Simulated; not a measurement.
SnSe: several calculations on one system

## 1. A change

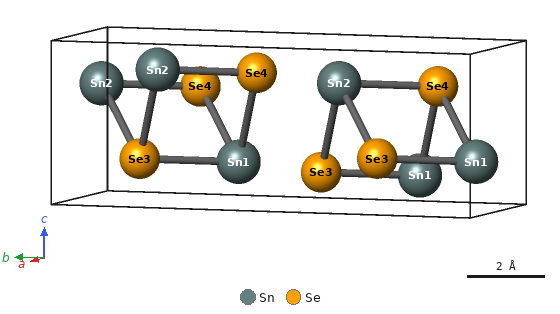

The starting point is a symmetric starting cell of SnSe. The picture is a ball-and-stick view of the conventional cell (2 times the calculation's cell), seen from a free direction. Lengths and directions refer to the drawn axes.

Computed with DFT PBE, scalar-relativistic, plane waves, PAW. Settings: plane-wave cutoff 420 eV; k-point mesh 8 × 8 × 6; occupations gaussian; smearing width 0.02 eV; no spin polarisation.

Now this is done to it. The cell is strained by +5.1 % along a, +4.9 % along c, +3.5 % along b (volume +14.3 %) and atoms are displaced by up to 0.36 Å (root mean square over those that move 0.26 Å) relative to the cell: Se3 0.36 Å along −b, Sn2 0.06 Å along +b. No relaxation follows. The starting cell wasn't computed here and needn't be at equilibrium, so the pressure needn't be due to the change alone.

Input file:
```yaml
crystal:
  lattice:
    - [2.2658101, -6.059971125, 0.0]
    - [2.2658101, 6.059971125, 0.0]
    - [0.0, 0.0, 4.53169782]
  atoms:
    - { symbol: Sn, position: [0.8851990652, 0.1148009348, 0.25] }
    - { symbol: Sn, position: [0.1148009348, 0.8851990652, 0.75] }
    - { symbol: Se, position: [0.673754524, 0.326245476, 0.25] }
    - { symbol: Se, position: [0.326245476, 0.673754524, 0.75] }
basis:
  ecutwfc: 420
kpoints:
  mp_grid: { grid: [8, 8, 6] }
hamiltonian:
  xc: pbe
scf:
  occupations: { method: gaussian, width: 0.02 }
output:
  forces: true
  stress: true
  eigenvalues: true
```

What is the effect?

Answer. The pressure is −1.8 GPa (not all of it need come from the change, since the unchanged cell can be under pressure at this level too). The principal stresses (compression positive) are 5.0 GPa along b, −5.0 GPa along c, −5.3 GPa along a. The largest forces, 1.7 eV/Å, act on Se3 and Se4; on Se4 it points along −b. The forces mostly point back along the displacements (cosine −0.96). Near-neighbour distances before and after: Se–Sn 3.063 → 3.283 Å, Se–Sn 2.762 → 2.563 Å. The space group stays Cmcm (No. 63).

Drawn alike, the variant:

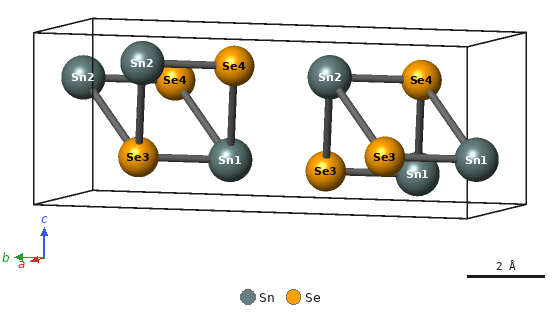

## 2. A change

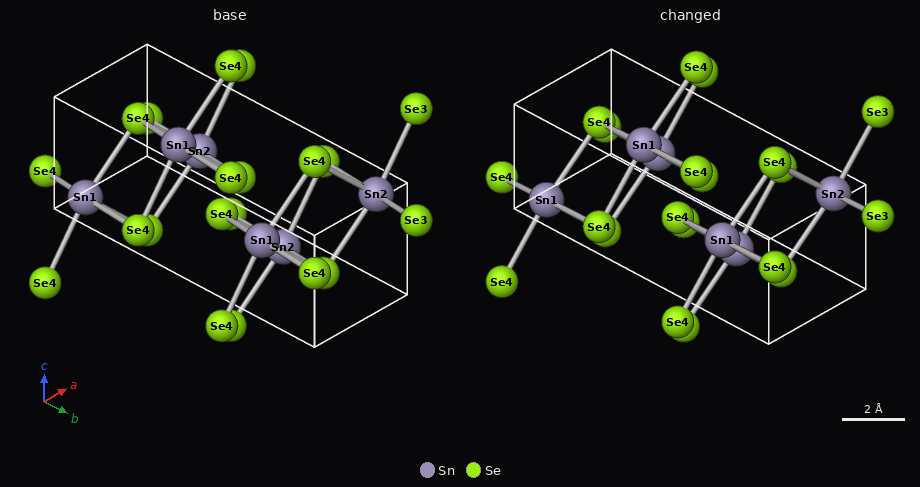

Left: a symmetric starting cell of SnSe. Right: the same structure after one change, at the same scale. Style: ball-and-stick. Shown: the conventional cell (2 times the calculation's cell), from a free direction. Lengths and directions refer to the drawn axes.

Level of theory: DFT PBE, scalar-relativistic, plane waves, PAW. Set-up: plane-wave cutoff 420 eV; k-point mesh 8 × 8 × 6; occupations gaussian; smearing width 0.02 eV; no spin polarisation.

Question: What was changed?

Answer: The cell is strained by +4.6 % along a, −2.3 % along b, −6.6 % along c (volume −4.5 %) and atoms are displaced by up to 0.08 Å (root mean square over those that move 0.06 Å) relative to the cell: Se4 0.01 Å along −b, Sn2 0.08 Å along −b. No relaxation follows. The starting cell wasn't computed here and needn't be at equilibrium, so the pressure needn't be due to the change alone.

Question: And its effect?

Answer: Some distances before and after: Se–Sn 2.762 → 2.631 Å, Se–Sn 3.063 → 3.030 Å. The space group stays Cmcm (No. 63). The pressure is 3.0 GPa (not all of it need come from the change, since the unchanged cell can be under pressure at this level too). The principal stresses (compression positive) are 6.1 GPa along b, 3.4 GPa along c, −0.5 GPa along a. The largest forces, 0.48 eV/Å, act on Se3 and Se4; on Se4 it points along −b. The forces point partly back along the displacements (cosine −0.58).

## 3. Distortion

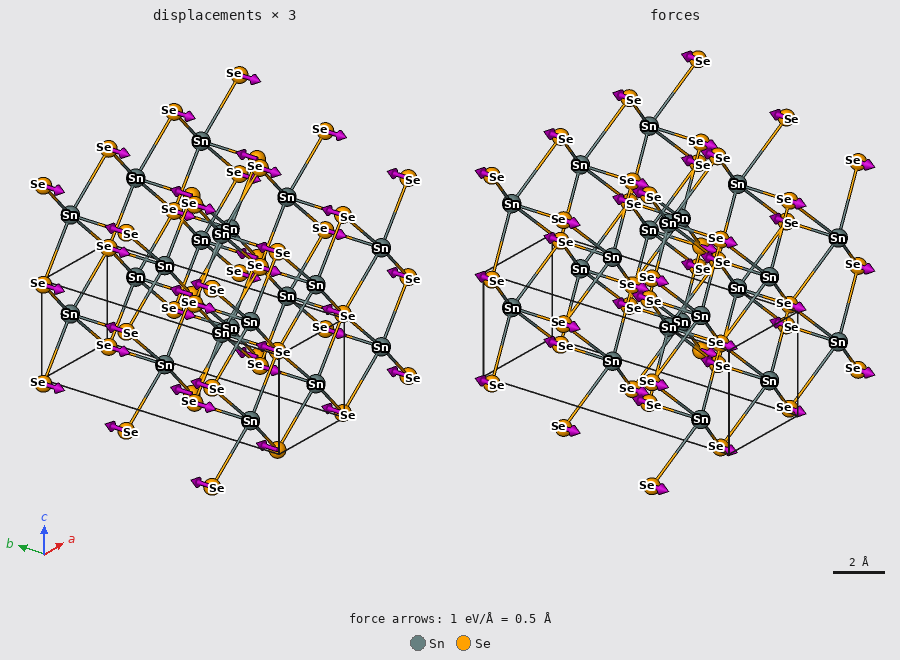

Left: a symmetric starting cell of SnSe, with purple arrows for the displacements applied to it (without the part that the change of the cell carries along). Right: the displaced structure with the computed forces. Besides, the cell is strained by +5.1 % along a, +4.9 % along c, +3.5 % along b (volume +14.3 %). A ball-and-stick model of the conventional cell (2 times the calculation's cell), repeated 2 × 1 × 2 with one cell outlined, seen from a free direction. Lengths and directions refer to the drawn axes.

All numbers below come from DFT PBE, scalar-relativistic, plane waves, PAW. Settings: plane-wave cutoff 420 eV; k-point mesh 8 × 8 × 6; occupations gaussian; smearing width 0.02 eV; no spin polarisation.

> Where do the forces point?

Atoms are displaced by up to 0.36 Å (root mean square over those that move 0.26 Å) relative to the cell. No relaxation follows. The starting cell wasn't computed here and needn't be at equilibrium, so the pressure needn't be due to the change alone. The pressure is −1.8 GPa (not all of it need come from the change, since the unchanged cell can be under pressure at this level too). The principal stresses (compression positive) are 5.0 GPa along b, −5.0 GPa along c, −5.3 GPa along a. The largest forces, 1.7 eV/Å, act on 2 Se atoms of the calculation's cell. The forces mostly point back along the displacements (cosine −0.96). Among the bonded contacts that change: Se–Sn 3.063 → 3.283 Å, Se–Sn 2.762 → 2.563 Å. The space group stays Cmcm (No. 63).

## 4. Distortion

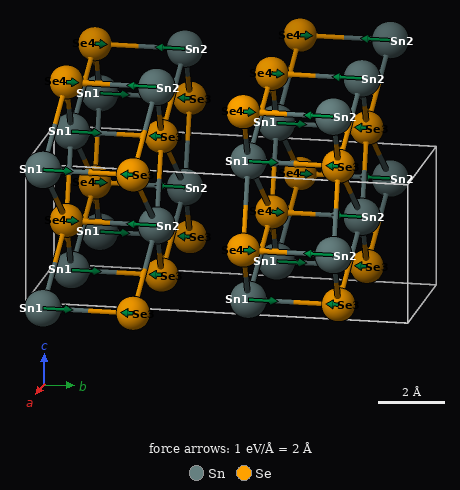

A changed version of a symmetric starting cell of SnSe, with the computed forces as green arrows. Besides, all lengths are scaled by +1.1 % (volume +3.4 %). Style: ball-and-stick. Shown: the conventional cell (2 times the calculation's cell), repeated 2 × 1 × 2 with one cell outlined, slightly off an axis. Lengths and directions refer to the drawn axes.

Level of theory: DFT PBEsol, scalar-relativistic, plane waves, PAW. (plane-wave cutoff 420 eV; k-point mesh 8 × 8 × 6; occupations gaussian; smearing width 0.02 eV; no spin polarisation)

Question: Where do the forces point?

Answer: The atoms keep their fractional coordinates. No relaxation follows. The starting cell wasn't computed here and needn't be at equilibrium, so the pressure needn't be due to the change alone. Near-neighbour distances before and after: Se–Sn 3.063 → 3.097 Å, Se–Sn 2.762 → 2.793 Å. The space group stays Cmcm (No. 63). The pressure is −4.6 GPa (not all of it need come from the change, since the unchanged cell can be under pressure at this level too). The principal stresses (compression positive) are −4.1 GPa along b, −4.8 GPa along c, −5.0 GPa along a. The largest forces, 0.48 eV/Å, act on Sn1 and Sn2; on Sn1 it points along +b.

Wall times with 4 atoms in the input: PBE single point (2 runs), 31 to 39 s each; PBEsol single point, 38 s. They ran on one thread (processor not recorded). The times give a sense of scale, and aren't a controlled comparison. The program was a development build.
